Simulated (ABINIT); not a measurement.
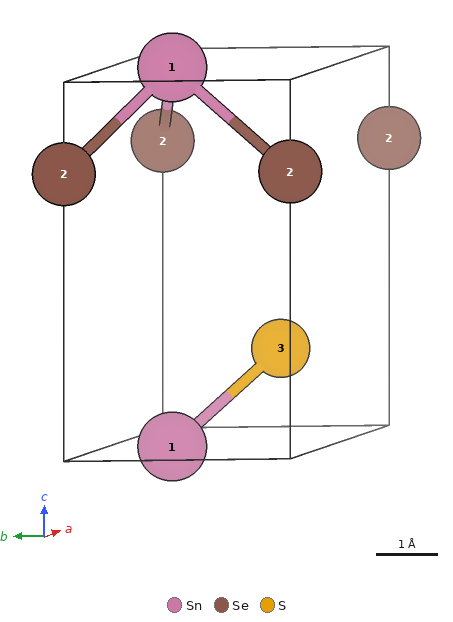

Fig. 1: The structure as given in the input (ball-and-stick view of the cell of the calculation, seen at an oblique angle; atoms are numbered from 1 in the order of the input). An atom can appear more than once, as a periodic image. Near neighbours in the periodic cell (some may lie outside the picture): Sn has 3 S at 2.61 Å and 3 Se at 2.69 Å; Se has 3 Sn at 2.69 Å; S has 3 Sn at 2.61 Å.

# Geometry relaxation, with input and output: SnSeS (part 1 of 3)

The run: geometry relaxation of SnSeS (P3m1, 3 atoms in the cell). Method and program: Kohn-Sham DFT of a periodic cell, r2SCAN, JTH PAW PBE v2.0, no spin polarisation (ABINIT 10.8.3).

The structure derives from a Materials Project entry.

### What the program printed
```
.Version 10.8.3 of ABINIT
 Symmetries : space group P3 m 1 (#156); Bravais hP (primitive hexag.)
================================================================================
 Values of the parameters that define the memory need of the present run
     intxc =       0    ionmov =       2      iscf =      17    lmnmax =      18
     lnmax =       6     mgfft =      60  mpssoang =       3    mqgrid =    4051
     natom =       3  nloc_mem =       2    nspden =       1   nspinor =       1
    nsppol =       1      nsym =       6    n1xccc =       1    ntypat =       3
    occopt =       3   xclevel =       2
       mpw =        4205          nfft =       77760          nkpt =          20
Pmy_natom=         1
 PAW method is used; the additional fine FFT grid is defined by:
   mgfftf=        90    nfftf =    207360
================================================================================
================================================================================

--------------------------------------------------------------------------------
------------- Echo of variables that govern the present computation ------------
--------------------------------------------------------------------------------
 -outvars: echo values of preprocessed input variables --------
            acell      1.0000000000E+00  1.0000000000E+00  1.0000000000E+00 Bohr
              amu      1.18710000E+02  7.89600000E+01  3.20660000E+01
          chkprim           0
      chksymtnons           0
          dilatmx      1.08000000E+00
             ecut      2.60000000E+01 Hartree
           ecutsm      5.00000000E-01 Hartree
           ionmov           2
              ixc     -497498
         kptrlatt        7    0    0      0    7    0      0    0    3
          kptrlen      3.60787930E+01
            natom           3
            nband          17
            ngfft          36      36      60
          ngfftdg          48      48      90
             nkpt          20
            nstep         100
             nsym           6
            ntime          60
           ntypat           3
           occopt           3
          optcell           2
        pawecutdg      4.80000000E+01 Hartree
          pawovlp     -1.0000000000E+00
         pawxcdev           0
           prtden           0
        prtebands           0
           prteig           0
          prtkden           1
            prtwf           0
            rprim      7.1057532950E+00  0.0000000000E+00  0.0000000000E+00
                      -3.5528766475E+00  6.1537628664E+00  0.0000000000E+00
                       0.0000000000E+00  0.0000000000E+00  1.2026264319E+01
          spgroup         156
           tolmxf      5.00000000E-04
           tolsym      1.00000000E-06
           tolvrs      1.00000000E-07
           tsmear      1.83746611E-03 Hartree
            typat      1  2  3
          usekden           1
           useylm           1
           xangst     -1.8801016070E-10  2.1709540454E+00  4.8659717035E-02
                      -1.8801015093E-10  1.0854771125E-10  4.8220879327E+00
                       1.8801013535E+00  1.0854770228E+00  1.4932837200E+00
            xcart     -3.5528771261E-10  4.1025085778E+00  9.1953538560E-02
                      -3.5528769415E-10  2.0512544585E-10  9.1124255478E+00
                       3.5528766471E+00  2.0512542890E+00  2.8218972591E+00
             xred      3.3333333330E-01  6.6666666670E-01  7.6460600000E-03
                      -3.3333336091E-11  3.3333336091E-11  7.5771040000E-01
                       6.6666666663E-01  3.3333333337E-01  2.3464454000E-01
            znucl       50.00000   34.00000   16.00000

================================================================================

 chkinp: Checking input parameters for consistency.

================================================================================
== DATASET  1 ==================================================================

--- !DatasetInfo
iteration_state: {dtset: 1, }
dimensions: {natom: 3, nkpt: 20, mband: 17, nsppol: 1, nspinor: 1, nspden: 1, mpw: 4205, }
cutoff_energies: {ecut:  26.0, pawecutdg:  48.0, }
electrons: {nelect:   2.60000000E+01, charge:   0.00000000E+00, occopt:   3.00000000E+00, tsmear:   1.83746611E-03, }
meta: {optdriver: 0, ionmov: 2, optcell: 2, iscf: 17, paral_kgb: 0, }
...

 Real(R)+Recip(G) space primitive vectors, cartesian coordinates (Bohr,Bohr^-1):
 R(1)=  7.1057533  0.0000000  0.0000000  G(1)=  0.1407310  0.0812511  0.0000000
 R(2)= -3.5528766  6.1537629  0.0000000  G(2)=  0.0000000  0.1625022  0.0000000
 R(3)=  0.0000000  0.0000000 12.0262643  G(3)=  0.0000000  0.0000000  0.0831513
 Unit cell volume ucvol=  5.2587391E+02 bohr^3
 Angles (23,13,12)=  9.00000000E+01  9.00000000E+01  1.20000000E+02 degrees

 Coarse grid specifications (used for wave-functions):

 getcut: wavevector=  0.0000  0.0000  0.0000  ngfft=  36  36  60
         ecut(hartree)=     30.326   => boxcut(ratio)=   2.01254

 Fine grid specifications (used for densities):

 getcut: wavevector=  0.0000  0.0000  0.0000  ngfft=  48  48  90
         ecut(hartree)=     55.987   => boxcut(ratio)=   2.00550

--- Pseudopotential description ------------------------------------------------
- pspini: atom type   1  psp file is ./Sn.GGA_PBE-JTH.xml
 Pseudopotential format is: paw10
 basis_size (lnmax)=  6 (lmn_size= 18), orbitals=   0   0   1   1   2   2
 Spheres core radius: rc_sph= 2.51086398
 Shapefunction is BESSEL type: shapef(r,l)=aa(1,l)*jl(q(1,l)*r)+aa(2,l)*jl(q(2,l)*r)
 Radius for shape functions =  1.40702157
 Compensation charge density is not taken into account in XC energy/potential

- pspini: atom type   2  psp file is ./Se.GGA_PBE-JTH.xml
 Pseudopotential format is: paw10
 basis_size (lnmax)=  4 (lmn_size=  8), orbitals=   0   0   1   1
 Spheres core radius: rc_sph= 2.21132333
 Shapefunction is BESSEL type: shapef(r,l)=aa(1,l)*jl(q(1,l)*r)+aa(2,l)*jl(q(2,l)*r)
 Radius for shape functions =  2.00656599
 Compensation charge density is not taken into account in XC energy/potential

- pspini: atom type   3  psp file is ./S.GGA_PBE-JTH.xml
 Pseudopotential format is: paw10
 basis_size (lnmax)=  4 (lmn_size=  8), orbitals=   0   0   1   1
 Spheres core radius: rc_sph= 1.90380259
 Shapefunction is SIN type: shapef(r)=[sin(pi*r/rshp)/(pi*r/rshp)]**2
 Radius for shape functions =  1.40128485
 Compensation charge density is not taken into account in XC energy/potential

   1.56392020E+03                                ecore*ucvol(ha*bohr**3)
--------------------------------------------------------------------------------

================================================================================

=== [ionmov= 2] Broyden-Fletcher-Goldfarb-Shanno method (forces)
================================================================================

--- Iteration: ( 1/60) Internal Cycle: (1/1)
--------------------------------------------------------------------------------

---SELF-CONSISTENT-FIELD CONVERGENCE--------------------------------------------

--- !BeginCycle
iteration_state: {dtset: 1, itime: 1, icycle: 1, }
solver: {iscf: 17, nstep: 100, nline: 4, wfoptalg: 10, }
tolerances: {tolvrs: 1.00E-07, }
...

     iter   Etot(hartree)      deltaE(h)  residm     nres2
 ETOT  1  -57.639067031294    -5.764E+01 1.532E-01 4.614E+00
 ETOT  2  -57.556750283854     8.232E-02 2.598E-02 2.490E+00
 ETOT  3  -57.556043195519     7.071E-04 8.298E-02 7.715E-01
 ETOT  4  -57.556247101941    -2.039E-04 3.537E-02 9.970E-03
 ETOT  5  -57.556304455236    -5.735E-05 1.524E-03 1.760E-03
 ETOT  6  -57.556304583409    -1.282E-07 1.335E-03 2.986E-04
 ETOT  7  -57.556305162229    -5.788E-07 1.008E-03 1.394E-05
 ETOT  8  -57.556305191186    -2.896E-08 7.842E-04 4.230E-06
 ETOT  9  -57.556305197214    -6.029E-09 3.906E-04 1.385E-06
 ETOT 10  -57.556305196709     5.055E-10 2.740E-04 3.706E-07
 ETOT 11  -57.556305195900     8.090E-10 1.259E-04 4.481E-08

 At SCF step   11       nres2   =  4.48E-08 < tolvrs=  1.00E-07 =>converged.

Result for kinetic energy density :

--------------------------------------------------------------------------------
 Total kinetic energy density [Ha/Bohr^3]
)     Maximum=    8.6252E-01  at reduced coord.    0.4167    0.7083    0.0444
)     Minimum=    4.7464E-04  at reduced coord.    0.3333    0.6667    0.4889
   Integrated=    1.9598E+01
--------------------------------------------------------------------------------

 Cartesian components of stress tensor (hartree/bohr^3)
  sigma(1 1)= -3.71120279E-07  sigma(3 2)=  0.00000000E+00
  sigma(2 2)= -3.71120105E-07  sigma(3 1)=  0.00000000E+00
  sigma(3 3)= -3.19293207E-06  sigma(2 1)=  0.00000000E+00

--- !ResultsGS
iteration_state: {dtset: 1, itime: 1, icycle: 1, }
comment   : Summary of ground state results
lattice_vectors:
- [  7.1057533,   0.0000000,   0.0000000, ]
- [ -3.5528766,   6.1537629,   0.0000000, ]
- [  0.0000000,   0.0000000,  12.0262643, ]
lattice_lengths: [   7.10575,    7.10575,   12.02626, ]
lattice_angles: [ 90.000,  90.000, 120.000, ] # degrees, (23, 13, 12)
lattice_volume:   5.2587391E+02
convergence: {deltae:  8.090E-10, res2:  4.481E-08, residm:  1.259E-04, diffor: null, }
etotal    :  -5.75563052E+01
entropy   :   0.00000000E+00
fermie    :   1.03841777E-01
cartesian_stress_tensor: # hartree/bohr^3
- [ -3.71120279E-07,   0.00000000E+00,   0.00000000E+00, ]
- [  0.00000000E+00,  -3.71120105E-07,   0.00000000E+00, ]
- [  0.00000000E+00,   0.00000000E+00,  -3.19293207E-06, ]
pressure_GPa:   3.8592E-02
xred      :
- [  3.3333E-01,   6.6667E-01,   7.6461E-03, Sn]
- [ -3.3333E-11,   3.3333E-11,   7.5771E-01, Se]
- [  6.6667E-01,   3.3333E-01,   2.3464E-01,  S]
cartesian_forces: # hartree/bohr
- [ -5.05251658E-28,  -5.83414361E-29,  -4.32032831E-04, ]
- [  4.04201326E-28,  -2.33365744E-28,   5.70246447E-04, ]
- [  1.01050332E-28,   2.91707181E-28,  -1.38213616E-04, ]
force_length_stats: {min:   1.38213616E-04, max:   5.70246447E-04, mean:   3.80164298E-04, }
...

 Integrated electronic density in atomic spheres:
 ------------------------------------------------
 Atom  Sphere_radius  Integrated_density
    1        2.51086         11.83050903
    2        2.21132          3.96088272
    3        1.90380          3.54378347

---OUTPUT-----------------------------------------------------------------------

 Cartesian coordinates (xcart) [bohr]
 -3.55287712611139E-10  4.10250857780512E+00  9.19535385604624E-02
 -3.55287694146633E-10  2.05125445852154E-10  9.11242554780676E+00
  3.55287664714471E+00  2.05125428900513E+00  2.82189725909710E+00
 Reduced coordinates (xred)
  3.33333333300000E-01  6.66666666700000E-01  7.64606000000000E-03
 -3.33333360913457E-11  3.33333360913457E-11  7.57710400000000E-01
  6.66666666633333E-01  3.33333333366667E-01  2.34644540000000E-01
 Cartesian forces (fcart) [Ha/bohr]; max,rms= 5.70246E-04 2.42885E-04 (free atoms)
 -5.05251657610851E-28 -5.83414361069264E-29 -4.32032830849133E-04
  4.04201326088681E-28 -2.33365744427705E-28  5.70246447217720E-04
  1.01050331522170E-28  2.91707180534632E-28 -1.38213616368587E-04
 Gradient of E wrt nuclear positions in reduced coordinates (gred)
  3.59019363087252E-27 -1.43607745234901E-27  5.19574101836389E-03
 -2.87215490469801E-27  2.87215490469801E-27 -6.85793450132503E-03
 -7.18038726174503E-28 -1.43607745234901E-27  1.66219348296114E-03
 Scale of Primitive Cell (acell) [bohr]
  1.00000000000000E+00  1.00000000000000E+00  1.00000000000000E+00
 Real space primitive translations (rprimd) [bohr]
  7.10575329500000E+00  0.00000000000000E+00  0.00000000000000E+00
 -3.55287664750000E+00  6.15376286640000E+00  0.00000000000000E+00
  0.00000000000000E+00  0.00000000000000E+00  1.20262643192000E+01
 Unitary Cell Volume (ucvol) [Bohr^3]=  5.25873912232303E+02
 Angles (23,13,12)= [degrees]
  9.00000000000000E+01  9.00000000000000E+01  1.20000000000383E+02
 Lengths [Bohr]
  7.10575329500000E+00  7.10575329491775E+00  1.20262643192000E+01
 Stress tensor in cartesian coordinates (strten) [Ha/bohr^3]
 -3.71120279245643E-07  0.00000000000000E+00  0.00000000000000E+00
  0.00000000000000E+00 -3.71120104683022E-07  0.00000000000000E+00
  0.00000000000000E+00  0.00000000000000E+00 -3.19293206569628E-06
 Total energy (etotal) [Ha]= -5.75563051958998E+01

--- Iteration: ( 2/60) Internal Cycle: (1/1)
--------------------------------------------------------------------------------

---SELF-CONSISTENT-FIELD CONVERGENCE--------------------------------------------

--- !BeginCycle
iteration_state: {dtset: 1, itime: 2, icycle: 1, }
solver: {iscf: 17, nstep: 100, nline: 4, wfoptalg: 10, }
tolerances: {tolvrs: 1.00E-07, }
...

     iter   Etot(hartree)      deltaE(h)  residm     nres2
 ETOT  1  -57.556306316598    -5.756E+01 3.621E-05 2.089E-04
 ETOT  2  -57.556305882611     4.340E-07 3.502E-05 2.133E-05
 ETOT  3  -57.556305858579     2.403E-08 1.215E-05 1.930E-06
 ETOT  4  -57.556305857992     5.868E-10 3.448E-05 2.906E-07
 ETOT  5  -57.556305858546    -5.538E-10 1.245E-05 5.264E-08

 At SCF step    5       nres2   =  5.26E-08 < tolvrs=  1.00E-07 =>converged.

Result for kinetic energy density :
```

Time and hardware: the r2SCAN cell relaxation behind this (3 atoms in its input) took 2.5 min of wall time on 4 MPI ranks of Arm Neoverse V2. The command was `mpirun --bind-to none -np 4 abinit run.abi > log 2>&1`. The host was shared with other jobs.
